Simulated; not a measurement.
## Geometry relaxation, with input and output: CoO (part 3 of 6)

The same run, continued: CoO (16 atoms in the cell); DFT PBE, scalar-relativistic, plane waves, PAW, spin-polarised; cutoff 420 eV, 1×1×8 k-mesh, Gaussian smearing of 0.05 eV, collinear spins. The structure derives from an entry of the Crystallography Open Database. It belongs to a series of runs on one base structure; here: wire along [1 1 1], 16 atoms a period.

Geometry of the input (Å; fractional positions):
```
12.5000  0.0000  0.0000
0.0000  12.3000  0.0000
0.0000  0.0000  7.3583
Co 0.5694  0.5000  0.0000
O  0.4306  0.5000  0.8333
Co 0.4306  0.5000  0.3333
O  0.5694  0.5000  0.5000
Co 0.3613  0.3779  0.0000
Co 0.6387  0.3779  0.3333
Co 0.5000  0.6221  0.6667
O  0.5000  0.3779  0.1667
O  0.3613  0.6221  0.5000
O  0.6387  0.6221  0.8333
Co 0.3613  0.6221  0.0000
Co 0.6387  0.6221  0.3333
Co 0.5000  0.3779  0.6667
O  0.5000  0.6221  0.1667
O  0.3613  0.3779  0.5000
O  0.6387  0.3779  0.8333
```

Output, continued:
```
SCF iter   1: F=—  HF=-45532.461537 eV  |F-HF|=—  |Δ(HF+E_count)|=         —  Δρ=1.34e-5 (↑1.34e-5 ↓1.25e-5)  dr2=1.17e-6  dr2_m=4.93e-8  M=17.250 μB ∫|m|=17.812 μB  β_m=0.30  ethr=2.19e-6  ⟨swp⟩=4.9  Hψ=9700  notcnv=0
eigensolver tolerance schedule: the retry pair's looser diagonalisation over-reported the residual by 3443.55 of it (diagonalisation noise at an unbounded share of the residual, at the tolerance the schedule requests for it); recorded, not acted on — ethr = c·dr2/N_el stays at c = 1.0e-1
preconditioner: auto → Resta (q_TF=auto, 2.055 Å⁻¹)  ε∞=2.9  [insulator: Δε(μ)=0.140 eV  Ē_g=9.324 eV  σ=0.050 eV  W_gap=0.95  n_scr=140 (ndim 8)  ℏωp=12.8 eV  f_vac=0.770  D(μ)=0.95/eV (n_scr^D=0)  ε∞_Penn≈2.9  vacuum switching on, ρ_ref=6.3e-3 e/Å³]
spin=Collinear: Resta preconditioning applied to the charge; magnetization (m = ρ↑ − ρ↓) channel mixes plain (no charge-response kernel on spin).
SCF iter   2: F=—  HF=-45532.462125 eV  |F-HF|=—  |Δ(HF+E_count)|=   5.88e-4  Δρ=1.11e-5 (↑9.04e-6 ↓1.11e-5)  dr2=1.35e-6  dr2_m=1.22e-7  M=17.250 μB ∫|m|=17.812 μB  β_m=0.40  ethr=6.36e-10  ⟨swp⟩=3.6  Hψ=2740  notcnv=0
SCF iter   3: F=—  HF=-45532.462126 eV  |F-HF|=—  |Δ(HF+E_count)|=   1.32e-6  Δρ=4.34e-5 (↑1.18e-5 ↓4.34e-5)  dr2=2.61e-5  dr2_m=2.58e-6  M=17.250 μB ∫|m|=17.812 μB  β_m=0.26  ethr=6.36e-10  ⟨swp⟩=2.0  Hψ=1751  notcnv=0  recentre
SCF iter   4: F=—  HF=-45532.462125 eV  |F-HF|=—  |Δ(HF+E_count)|=   7.15e-7  Δρ=1.01e-5 (↑5.00e-6 ↓1.01e-5)  dr2=1.56e-6  dr2_m=9.93e-8  M=17.250 μB ∫|m|=17.812 μB  β_m=0.23  ethr=6.36e-10  ⟨swp⟩=2.1  Hψ=1753  notcnv=0
SCF iter   5: F=—  HF=-45532.462125 eV  |F-HF|=—  |Δ(HF+E_count)|=   2.96e-8  Δρ=1.37e-6 (↑1.01e-6 ↓1.37e-6)  dr2=3.47e-8  dr2_m=1.96e-9  M=17.250 μB ∫|m|=17.812 μB  β_m=0.24  ethr=6.36e-10  ⟨swp⟩=1.0  Hψ=1260  notcnv=0
SCF iter   6: F=—  HF=-45532.462125 eV  |F-HF|=—  |Δ(HF+E_count)|=   2.27e-9  Δρ=1.54e-6 (↑6.24e-7 ↓1.54e-6)  dr2=3.41e-8  dr2_m=3.43e-9  M=17.250 μB ∫|m|=17.812 μB  β_m=0.24  ethr=1.88e-11  ⟨swp⟩=2.0  Hψ=1729  notcnv=0
SCF iter   7: F=—  HF=-45532.462125 eV  |F-HF|=—  |Δ(HF+E_count)|=  9.60e-10  Δρ=8.76e-7 (↑4.48e-7 ↓8.76e-7)  dr2=9.31e-9  dr2_m=1.65e-9  M=17.250 μB ∫|m|=17.812 μB  β_m=0.29  ethr=1.85e-11  ⟨swp⟩=1.0  Hψ=1260  notcnv=0
SCF iter   8: F=—  HF=-45532.462125 eV  |F-HF|=—  |Δ(HF+E_count)|=  6.40e-10  Δρ=4.12e-7 (↑2.25e-7 ↓4.12e-7)  dr2=1.76e-9  dr2_m=4.80e-10  M=17.250 μB ∫|m|=17.812 μB  β_m=0.32  ethr=5.06e-12  ⟨swp⟩=2.0  Hψ=1754  notcnv=0
SCF iter   9: F=—  HF=-45532.462125 eV  |F-HF|=—  |Δ(HF+E_count)|=  4.37e-11  Δρ=1.87e-7 (↑1.28e-7 ↓1.87e-7)  dr2=3.85e-10  dr2_m=8.37e-11  M=17.250 μB ∫|m|=17.812 μB  β_m=0.42  ethr=1.00e-12  ⟨swp⟩=2.3  Hψ=1785  notcnv=0
SCF iter  10: F=—  HF=-45532.462125 eV  |F-HF|=—  |Δ(HF+E_count)|=  5.09e-11  Δρ=1.45e-7 (↑3.77e-8 ↓1.45e-7)  dr2=1.99e-10  dr2_m=4.52e-11  M=17.250 μB ∫|m|=17.812 μB  β_m=0.71  ethr=1.00e-12  ⟨swp⟩=1.0  Hψ=1260  notcnv=0
SCF iter  11: F=—  HF=-45532.462125 eV  |F-HF|=—  |Δ(HF+E_count)|=  4.37e-11  Δρ=2.31e-7 (↑8.96e-8 ↓2.31e-7)  dr2=8.39e-10  dr2_m=7.09e-11  M=17.250 μB ∫|m|=17.812 μB  β_m=0.49  ethr=1.00e-12  ⟨swp⟩=1.0  Hψ=1260  notcnv=0  recentre
SCF iter  12: F=—  HF=-45532.462125 eV  |F-HF|=—  |Δ(HF+E_count)|=  8.00e-11  Δρ=8.21e-8 (↑2.36e-8 ↓8.21e-8)  dr2=8.12e-11  dr2_m=1.20e-11  M=17.250 μB ∫|m|=17.812 μB  β_m=0.47  ethr=1.00e-12  ⟨swp⟩=1.0  Hψ=1260  notcnv=0
SCF iter  13: F=—  HF=-45532.462125 eV  |F-HF|=—  |Δ(HF+E_count)|=  1.02e-10  Δρ=9.27e-8 (↑3.07e-8 ↓9.27e-8)  dr2=1.26e-10  dr2_m=1.10e-11  M=17.250 μB ∫|m|=17.812 μB  β_m=0.34  ethr=1.00e-12  ⟨swp⟩=8.9  Hψ=5801  notcnv=0
SCF iter  14: F=-45532.462125 eV  HF=-45532.462125 eV  |F-HF|=1.82e-10  |Δ(HF+E_count)|=  2.91e-11  Δρ=2.20e-8 (↑9.93e-9 ↓2.20e-8)  dr2=6.47e-12  dr2_m=7.60e-13  M=17.250 μB ∫|m|=17.812 μB  ethr=1.00e-12  ⟨swp⟩=4.6  Hψ=4834  notcnv=0
SCF 23 converged in 14 iterations: F = -45532.462125 eV  dr2 = 6.47e-12
relax step  23: F+E_penalty+E_count = -45532.46212537 eV  Δ(F+E_penalty+E_count) = +3.841e-3 eV  max|allowed force component| = 1.429e-2 eV/Å  Δτ_max = 0.0000 Å  P = -0.002 GPa  Ω = 1008.188 Å³  fix = [a, b, alpha, beta, gamma]  reactions: a +0.004, b -0.004 GPa; beta +0.001 GPa/rad  stress off target by 5.87e-3 GPa on what of the cell is left free  SCF on the basis re-selected at this cell (its energy is not comparable with the rows above)  (14 SCF iters)
```

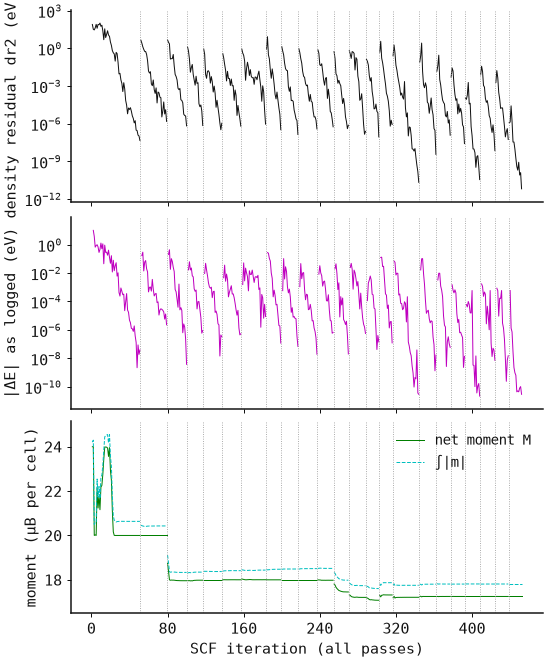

Fig. 1: Convergence of the self-consistent field: density residual dr2, size of the energy change and magnetic moment against the SCF iteration. The dotted lines part the SCF passes of the relaxation: geometry steps, rejected trials and re-solves on a re-selected basis. The 23 passes take 14 to 51 iterations each, 452 in all. The net moment goes from 24.0 to 17.2 μB per cell.

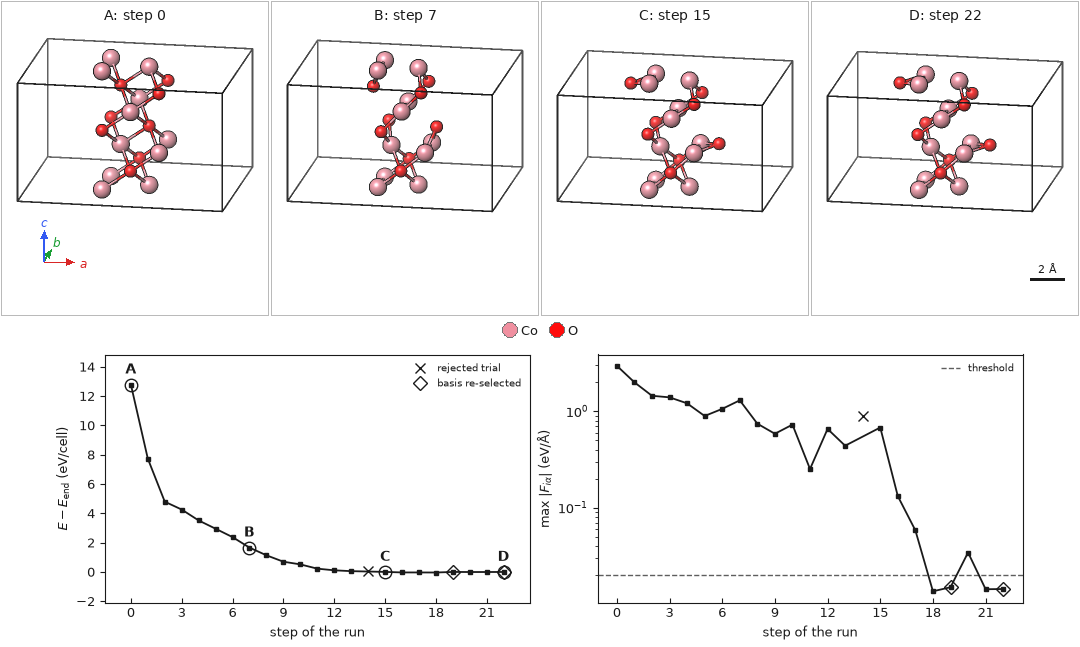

Fig. 2: Frames of the relaxation (ball-and-stick view of the cell of the calculation, with the vacuum cut short (origin shifted), seen slightly off an axis) above the curves, on which the letters mark them (the first geometry is step 0 here and step 1 in the log).

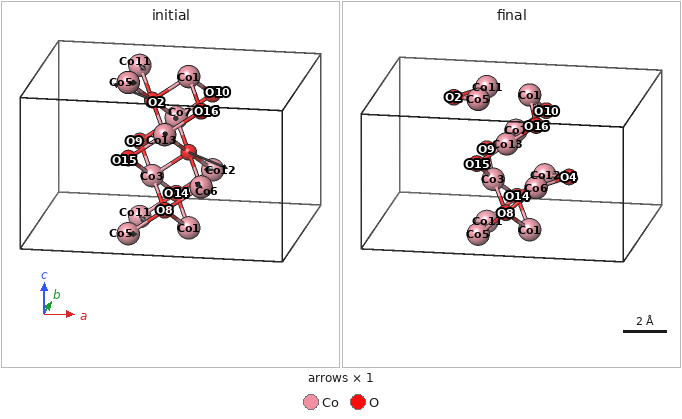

Fig. 3: Before (left) and after (right) the relaxation, at one scale (ball-and-stick view of the cell of the calculation, with the vacuum cut short (origin shifted), seen slightly off an axis). The black arrows give the displacements (without the part carried along by the change of the cell), at true length. The largest moves relative to the cell, 2.00 Å, are those of O2 and O4. By element the largest moves are O 2.00 Å, Co 0.53 Å. Along the periodic axis the drawn cell goes c 7.358 → 6.557 Å (−10.9 %). Among the contacts that change: Co1–O2 2.124 → 3.620 Å, O2–Co13 2.124 → 3.487 Å, Co5–Co11 3.004 → 2.240 Å, Co7–Co13 3.004 → 2.373 Å. Near contacts open: Co1–O2 (2.12 → 3.62 Å), Co3–O4 (2.12 → 3.62 Å), O2–Co13 (2.12 → 3.49 Å), O2–Co7 (2.12 → 3.49 Å). Among the angles that change: O2–Co5–O8 90.0° → 141.0°, Co5–O8–Co6 180.0° → 159.7°, Co5–O2–Co11 90.0° → 77.7°. Over 20 geometry steps the energy falls by 12.793 eV per cell of the calculation. Largest force component: 3 eV/Å at the start, 0.014 eV/Å at the end. The line search rejected the trial step at point 14 (counted from 0) and went back. The energy change given includes the shifts at the re-selections in mid-walk, which come without any move. A last SCF at the same geometry on a re-selected plane-wave basis shifts the energy by +3.8 meV per cell of the calculation. (Atoms are counted from 1 in the order of the input.)

```
basis re-selected at this cell: Δ(F+E_penalty+E_count) = +3.841e-3 eV, ΔP = -0.005 GPa vs the last step (what re-selecting the basis moved, of the pressure what is left beyond the Pulay correction that the steps carried, after the strain that the cell walked since its last selection, with what the two solves' SCF thresholds leave and, on support functions, any second-order correction that the steps lacked; it is no measure of the basis error at this ecutwfc). This SCF's stress stands 5.87e-3 GPa from its target on what of the cell is left free (relax.cell.stress_tol is 3.00e-2 GPa) and its largest allowed force component is 1.43e-2 eV/Å (relax.f_tol is 2.00e-2 eV/Å): within both
WARN: The output density's exchange-correlation potential varies sharply where the density is thin. Do not read a vacuum level from v_tot or v_xc, or from such a field of the output density. On a cell that repeats whose density bears no net charge and no dipole along the vacuum's axis use v_es (v_loc + v_h of the components); under efield.dipole_correction with no amplitude use v_es + v_field, which holds any external_charges[].barrier, or the levels of the report's work_function block, which leave it out; under a non-zero efield.amplitude the vacuum is tilted and has no level; on a cell that repeats and bears such a dipole with no correction it is tilted too, and efield.dipole_correction with no amplitude gives each side of its ramp a level where efield: is served; in a cell that repeats whose density bears a net charge (total_charge, or a fill off its count) it is curved and has none; of a slab under crystal.periodic whose density bears no net charge use v_es, which has a level on each side, short of where the two are joined; of another it falls or rises all the way out and has none; of a slab beside external_charges read slab_vacuum_level instead, which it has where they leave it neutral. The grid or the basis barely resolves most such structure, and the values can differ between equally converged runs; as a rule a tighter scf.convergence.dr2_threshold does not remove it. Where the density itself ripples (under the LDA too) a higher basis.ecutwfc lessens it. The files hold the spikes' plane waves up to the density's cutoff. Files: v_tot_of_output_density and the like, and their columns of v_z.tsv (output.write_potential); v_xc_of_output_density and the like, and their columns of v_comp_z.tsv (output.write_potential_components). Measured: with its Gaussian average of σ = 0.25 Å subtracted twice, the exchange-correlation potential is over 0.1 eV at 5140 of the grid points where the equally averaged density (valence and model cores) is under 1e-3 e/Å³, and 2.20 eV at the most among them, at an averaged density of 2.4e-6 e/Å³. The input density's (outcome.potential() and, of a run that writes arrays, v_tot and v_xc) is over 0.1 eV, so measured, at 5043 points of its own thin density, 2.21 eV at the most. See output.write_potential in the manual, Limitations
SCF converged after 14 iterations
Magnetization: 17.2504 μB (100.6252 up, 83.3748 down)
Absolute magnetization: 17.8143 μB (∫|ρ↑−ρ↓|, with the PAW one-centre terms)
Spin contamination: 0.1395 ħ² per cell (⟨S²⟩ above its minimum at these occupations)
Per-site moments (μB) at R_I (Å): [(1.15846619363365, 0.741143726274661), (0.38837651729975187, 0.7366359880140481), (1.15846619363365, 0.7411437262746607), (0.3883765172997521, 0.736635988014049), (1.944286749175315, 0.7366359880140481), (1.9442867491753153, 0.736635988014049), (1.4958284001008373, 0.7158041216643537), (0.16823052688767043, 0.7666561515518688), (0.2627662955843596, 0.7158041216643537), (0.2627662955843598, 0.7158041216643545), (1.944286749175316, 0.7366359880140481), (1.9442867491753137, 0.736635988014049), (1.4958284001008373, 0.7158041216643537), (0.1682305268876704, 0.7666561515518688), (0.2627662955843593, 0.7158041216643537), (0.26276629558436, 0.7158041216643545)]
Free energy (F): -45532.462125 eV
Harris-Foulkes:  -45532.462125 eV  (|F-HF|=1.82e-10)
Internal energy: -45532.460939 eV  (E = F + TS)
E sigma→0 (E₀):  -45532.461532 eV
Entropy (-TS):   -0.001186 eV (-0.074 meV/atom)
Fermi energy:    -2.781267 eV
--- Per-component energies (eV) ---
  E_band       = -5480.065310
  E_kinetic    = 4978.111700
  E_local      = -124647.924168  (includes V_loc(G=0)·N_el)
  E_nonlocal   = 4043.411472
  E_hartree    = 58348.600008
  E_xc         = -1837.915069
  E_vxc        = -2361.282750  (∫ρ·V_xc dr)
  E_paw        = -13384.764880  (= ΣΔE_a)
  E_vpaw       = -4189.600972  (= ΣTr[D̂ρ^β])
  E_aug_tail   = 0.019486  (compensation charges beyond the density's cutoff)
  E_ewald      = 26968.000510
  E_smearing   = -0.001186  (= −TS)
  E_closure    = 0.000000  (closes the sum)
  Σ components = -45532.462125   (vs F -45532.462125, Δ=0.00e0)
--- Forces (eV/Å), atoms counted from 1 ---
  atom   1  Co    -0.01428987     0.00000000    -0.00503240
  atom   2  O      0.00024947     0.00000000    -0.00367271
  atom   3  Co     0.01428987    -0.00000000     0.00503240
  atom   4  O     -0.00024947    -0.00000000     0.00367271
  atom   5  Co     0.00400170     0.00588837     0.00131540
  atom   6  Co    -0.00400170     0.00588837    -0.00131540
  atom   7  Co     0.00000000     0.00208360     0.00000000
  atom   8  O     -0.00000000     0.00352864    -0.00000000
  atom   9  O     -0.00522144    -0.00118589     0.00196212
  atom  10  O      0.00522144    -0.00118589    -0.00196212
  atom  11  Co     0.00400170    -0.00588837     0.00131540
  atom  12  Co    -0.00400170    -0.00588837    -0.00131540
  atom  13  Co     0.00000000    -0.00208360     0.00000000
  atom  14  O      0.00000000    -0.00352864     0.00000000
  atom  15  O     -0.00522144     0.00118589     0.00196212
  atom  16  O      0.00522144     0.00118589    -0.00196212
  max |Σ_I F_I| component: 1.30e-18 eV/Å
--- Stress (GPa, compression-positive) ---
        0.003781       0.000000      -0.001095
        0.000000      -0.003842       0.000000
       -0.001095       0.000000      -0.005871
  P = ⅓ Tr σ = -0.0020 GPa (-0.020 kbar)
--- Band table (eV; the first three rows and the last of 10) ---
  k-point 0 ↑: bands = ["-99.6033", "-99.6030", "-99.5699", "-99.5697", "-99.3865", "-99.3705", "-99.0347", "-99.0339", "-63.4847", "-63.4843", "-63.3844", "-63.3839", "-63.2269", "-63.2124", "-62.7127", "-62.7116", "-62.6327", "-62.6280", "-62.5536", "-62.5437", "-62.4705", "-62.4697", "-62.4402", "-62.4222", "-62.4177", "-62.3831", "-62.3814", "-62.3258", "-62.3131", "-62.2985", "-62.0634", "-62.0626", "-22.4019", "-21.9731", "-21.4685", "-21.2242", "-21.1692", "-20.9582", "-20.9290", "-20.7956", "-9.7201", "-9.6495", "-9.3374", "-9.0203", "-8.6767", "-8.6698", "-8.6070", "-8.5034", "-8.4085", "-8.2681", "-8.0621", "-8.0580", "-7.7807", "-7.6508", "-7.5353", "-7.4298", "-7.3740", "-7.3396", "-7.2046", "-7.0701", "-7.0146", "-6.9514", "-6.6666", "-6.6481", "-6.4888", "-6.2989", "-6.1681", "-6.1168", "-6.1023", "-6.0599", "-5.9267", "-5.4900", "-5.4599", "-5.1735", "-5.1689", "-5.1407", "-5.1381", "-4.9678", "-4.8250", "-4.7800", "-4.7184", "-4.6955", "-4.5729", "-4.5682", "-4.5480", "-4.4744", "-4.3469", "-4.3221", "-4.1829", "-4.1381", "-4.0910", "-3.8746", "-3.7683", "-3.6843", "-3.5254", "-3.5109", "-3.3886", "-3.3463", "-3.3112", "-3.2058", "-3.1027", "-2.7122", "-1.6528", "-1.4710", "-0.1947", "0.5523", "0.6063", "1.4051", "1.4120", "1.6093", "2.3172", "2.5884", "2.8041", "3.0299", "3.3674", "3.4057", "3.7316", "3.8988", "3.9160", "4.1280", "4.3053", "4.7081", "4.8047", "5.2311", "5.4365", "5.5169"]
```

Run time: the PBE cell relaxation behind this (16 atoms in its input) took 17 min (wall time) on 4 threads of Intel Xeon Platinum 8488C (Sapphire Rapids), with a peak memory of 3.5 GiB. Launch command: `dft run input.yaml --threads 4 --pin off --max-ram 11264MiB --backend cpu --events-out ev --progress --plain --runs-dir out`. The host was shared, so the time is rough. The program was a development build.
